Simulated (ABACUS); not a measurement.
# PbI2: band-structure run (part 1 of 2)

The run: band-structure run of PbI2 (3 atoms in the cell). Method and program: Kohn-Sham DFT of a periodic cell, PBE, unnamed-code NC PBE, no spin polarisation (ABACUS 3.10.1).

The structure derives from an entry of the Crystallography Open Database. It belongs to a series of runs on one base structure; here: bands on the converged density.

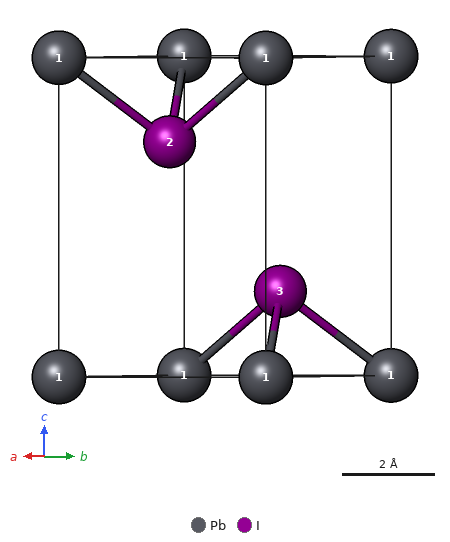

**Figure 1.** The structure (ball-and-stick view of the cell of the calculation, seen at an oblique angle; atoms are numbered from 1 in the order of the input). Near neighbours in the crystal (not all of them lie inside the picture): Pb has 6 I at 3.21 Å; I has 3 Pb at 3.21 Å.

The input:
```
INPUT_PARAMETERS
suffix              PbI2
calculation         nscf
basis_type          lcao
pseudo_dir          ./
orbital_dir         ./
symmetry            -1
dft_functional      pbe
ecutwfc             100.0
pseudo_rcut         10
nspin               1
nbands              24
ks_solver           genelpa
smearing_method     fd
smearing_sigma      0.00367493
scf_thr             1e-07
scf_nmax            100
mixing_type         broyden
mixing_beta         0.7
init_chg            file
out_band            1
```

File STRU:
```
ATOMIC_SPECIES
Pb 207.2000 Pb.upf
I 126.9045 I.upf

NUMERICAL_ORBITAL
Pb_confined-atom_8au_2s2p2d.orb
I_confined-atom_8au_2s2p1d.orb

LATTICE_CONSTANT
1.8897261246

LATTICE_VECTORS
4.5550000000 0.0000000000 0.0000000000
-2.2775000000 3.9447457142 0.0000000000
0.0000000000 0.0000000000 6.9770000000

ATOMIC_POSITIONS
Direct

Pb
0.0
1
0.0000000000 0.0000000000 0.0000000000 1 1 1

I
0.0
2
0.6666666667 0.3333333333 0.7350000000 1 1 1
0.3333333333 0.6666666667 0.2650000000 1 1 1
```

File KPT:
```
K_POINTS
12
Line
0.00000000 0.00000000 0.00000000 10 // G
0.50000000 0.00000000 0.00000000 10 // M
0.33333333 0.33333333 0.00000000 10 // K
0.00000000 0.00000000 0.00000000 10 // G
0.00000000 0.00000000 0.50000000 10 // A
0.50000000 0.00000000 0.50000000 10 // L
0.33333333 0.33333333 0.50000000 10 // H
0.00000000 0.00000000 0.50000000 1 // A
0.50000000 0.00000000 0.50000000 10 // L
0.50000000 0.00000000 0.00000000 1 // M
0.33333333 0.33333333 0.00000000 10 // K
0.33333333 0.33333333 0.50000000 1 // H
```

Run as:
```bash
OMP_NUM_THREADS=1 mpirun -np 4 abacus > log
```

The program's output:
```
ABACUS v3.10.1

               Atomic-orbital Based Ab-initio Computation at UStc

 ------------------------------------------------------------------------------------

 READING GENERAL INFORMATION
                           global_out_dir = OUT.PbI2/
                           global_in_card = INPUT
                               pseudo_dir = ./
                              orbital_dir = ./
                                    DSIZE = 4
                                    GSIZE = 1

 READING UNITCELL INFORMATION
                                    ntype = 2
                  lattice constant (Bohr) = 1.88973
              lattice constant (Angstrom) = 1

 READING ATOM TYPE 1
                               atom label = Pb
                      L=0, number of zeta = 2
                      L=1, number of zeta = 2
                      L=2, number of zeta = 2
             number of atom for this type = 1

 READING ATOM TYPE 2
                               atom label = I
                      L=0, number of zeta = 2
                      L=1, number of zeta = 2
                      L=2, number of zeta = 1
             number of atom for this type = 2

                        TOTAL ATOM NUMBER = 3
DIRECT COORDINATES
    atom                   x                   y                   z     mag                  vx                  vy                  vz
taud_Pb1            0.0000000000        0.0000000000        0.0000000000  0.0000        0.0000000000        0.0000000000        0.0000000000
taud_I1            0.6666666667        0.3333333333        0.7350000000  0.0000        0.0000000000        0.0000000000        0.0000000000
taud_I2            0.3333333333        0.6666666667        0.2650000000  0.0000        0.0000000000        0.0000000000        0.0000000000

                          Volume (Bohr^3) = 846.005
                             Volume (A^3) = 125.365

 Lattice vectors: (Cartesian coordinate: in unit of a_0)
               +4.555                  +0                  +0
              -2.2775            +3.94475                  +0
                   +0                  +0              +6.977
 Reciprocal vectors: (Cartesian coordinate: in unit of 2 pi/a_0)
            +0.219539           +0.126751                  -0
                   -0           +0.253502                  -0
                   +0                  -0           +0.143328
 The esolver type has been set to : ksdft_lcao

                PAO radial cut off (Bohr) = 10

 Read in pseudopotential file is Pb.upf
                     pseudopotential type = NC
          exchange-correlation functional = PBE
                 nonlocal core correction = 1
                        valence electrons = 14
                                     lmax = 3
                           number of zeta = 3
                     number of projectors = 9
                           L of projector = 0
                           L of projector = 0
                           L of projector = 0
                           L of projector = 1
                           L of projector = 1
                           L of projector = 1
                           L of projector = 2
                           L of projector = 2
                           L of projector = 3
                PAO radial cut off (Bohr) = 10

 Read in pseudopotential file is I.upf
                     pseudopotential type = NC
          exchange-correlation functional = PBE
                 nonlocal core correction = 1
                        valence electrons = 7
                                     lmax = 3
                           number of zeta = 2
                     number of projectors = 8
                           L of projector = 0
                           L of projector = 0
                           L of projector = 1
                           L of projector = 1
                           L of projector = 2
                           L of projector = 2
                           L of projector = 3
                           L of projector = 3
     initial pseudo atomic orbital number = 17

 SETUP THE ELECTRONS NUMBER
            electron number of element Pb = 14
      total electron number of element Pb = 14
             electron number of element I = 7
       total electron number of element I = 14
            AUTOSET number of electrons:  = 28
                           occupied bands = 14
                                   NLOCAL = 44
                                   NBANDS = 24
                                   NBANDS = 24
                                   NLOCAL = 44

%%%%%%%%%%%%%%%%%%%%%%%%%%%%%%%%%%%%%%%%%%%%%%%%%%%%%%%%%%%%%%%%%%%%%%%%%%%%%%%%%%%%%%%%%%%%%%%%%%%%%%%%%%
 Warning: the number of valence electrons in pseudopotential > 4 for Pb: [Xe] 4f14 5d10 6s2 6p2
 Pseudopotentials with additional electrons can yield (more) accurate outcomes, but may be less efficient.
 If you're confident that your chosen pseudopotential is appropriate, you can safely ignore this warning.
%%%%%%%%%%%%%%%%%%%%%%%%%%%%%%%%%%%%%%%%%%%%%%%%%%%%%%%%%%%%%%%%%%%%%%%%%%%%%%%%%%%%%%%%%%%%%%%%%%%%%%%%%%

 SETUP THE PLANE WAVE BASIS
 energy cutoff for charge/potential (unit:Ry) = 400
            fft grid for charge/potential = [ 60, 60, 90 ]
                        fft grid division = [ 5, 5, 3 ]
        big fft grid for charge/potential = [ 12, 12, 30 ]
                                     nbxx = 1152
                                     nrxx = 86400

 SETUP PLANE WAVES FOR CHARGE/POTENTIAL
                    number of plane waves = 114323
                         number of sticks = 2053

 PARALLEL PW FOR CHARGE/POTENTIAL
     PROC   COLUMNS(POT)             PW
        1            513          28579
        2            513          28579
        3            514          28586
        4            513          28579
 --------------- sum -------------------
        4           2053         114323
                            number of |g| = 4704
                                  max |g| = 36.1696
                                  min |g| = 0.0642631

----------- Double Check Mixing Parameters Begin ------------
mixing_type: broyden
mixing_beta: 0.7
mixing_gg0: 1
mixing_gg0_min: 0.1
mixing_ndim: 8
----------- Double Check Mixing Parameters End ------------

 SETUP K-POINTS
                                    nspin = 1
                                   nkstot = 93
K-POINTS DIRECT COORDINATES
 KPOINTS    DIRECT_X    DIRECT_Y    DIRECT_Z  WEIGHT
       1  0.00000000  0.00000000  0.00000000  1.0000
       2  0.05000000  0.00000000  0.00000000  1.0000
       3  0.10000000  0.00000000  0.00000000  1.0000
       4  0.15000000  0.00000000  0.00000000  1.0000
       5  0.20000000  0.00000000  0.00000000  1.0000
       6  0.25000000  0.00000000  0.00000000  1.0000
       7  0.30000000  0.00000000  0.00000000  1.0000
       8  0.35000000  0.00000000  0.00000000  1.0000
       9  0.40000000  0.00000000  0.00000000  1.0000
      10  0.45000000  0.00000000  0.00000000  1.0000
      11  0.50000000  0.00000000  0.00000000  1.0000
      12  0.48333333  0.03333333  0.00000000  1.0000
      13  0.46666667  0.06666667  0.00000000  1.0000
      14  0.45000000  0.10000000  0.00000000  1.0000
      15  0.43333333  0.13333333  0.00000000  1.0000
      16  0.41666666  0.16666666  0.00000000  1.0000
      17  0.40000000  0.20000000  0.00000000  1.0000
      18  0.38333333  0.23333333  0.00000000  1.0000
      19  0.36666666  0.26666666  0.00000000  1.0000
      20  0.35000000  0.30000000  0.00000000  1.0000
      21  0.33333333  0.33333333  0.00000000  1.0000
      22  0.30000000  0.30000000  0.00000000  1.0000
      23  0.26666666  0.26666666  0.00000000  1.0000
      24  0.23333333  0.23333333  0.00000000  1.0000
      25  0.20000000  0.20000000  0.00000000  1.0000
      26  0.16666666  0.16666666  0.00000000  1.0000
      27  0.13333333  0.13333333  0.00000000  1.0000
      28  0.10000000  0.10000000  0.00000000  1.0000
      29  0.06666667  0.06666667  0.00000000  1.0000
      30  0.03333333  0.03333333  0.00000000  1.0000
[... 63 further k points ...]

           k-point number in this process = 93
       minimum distributed K point number = 93

[... K-POINTS CARTESIAN COORDINATES: 93 rows ...]

[... K-POINTS DIRECT COORDINATES: 93 rows ...]

 SETUP PLANE WAVES FOR WAVE FUNCTIONS
     energy cutoff for wavefunc (unit:Ry) = 100
              fft grid for wave functions = [ 60, 60, 90 ]
                    number of plane waves = 16839
                         number of sticks = 571

 PARALLEL PW FOR WAVE FUNCTIONS
     PROC   COLUMNS(POT)             PW
        1            142           4210
        2            144           4210
        3            143           4211
        4            142           4208
 --------------- sum -------------------
        4            571          16839

 SET NONLOCAL PSEUDOPOTENTIAL PROJECTORS
 SET NONLOCAL PSEUDOPOTENTIAL PROJECTORS
 max number of nonlocal projetors among all species is 9

 -------------------------------------------
 NONSELF-CONSISTENT
 -------------------------------------------

 SETUP SEARCHING RADIUS FOR PROGRAM TO SEARCH ADJACENT ATOMS
                  longest orb rcut (Bohr) = 8
   longest nonlocal projector rcut (Bohr) = 2.58
                     search radius (Bohr) = 21.2
              searching radius is (Bohr)) = 21.2
         searching radius unit is (Bohr)) = 1.89
                         PeriodicBoundary = 1
                        Radius(unit:lat0) = 11.2
                                   glayer = [ 4, 4, 3 ]
                             glayer_minus = [ 3, 3, 2 ]
```
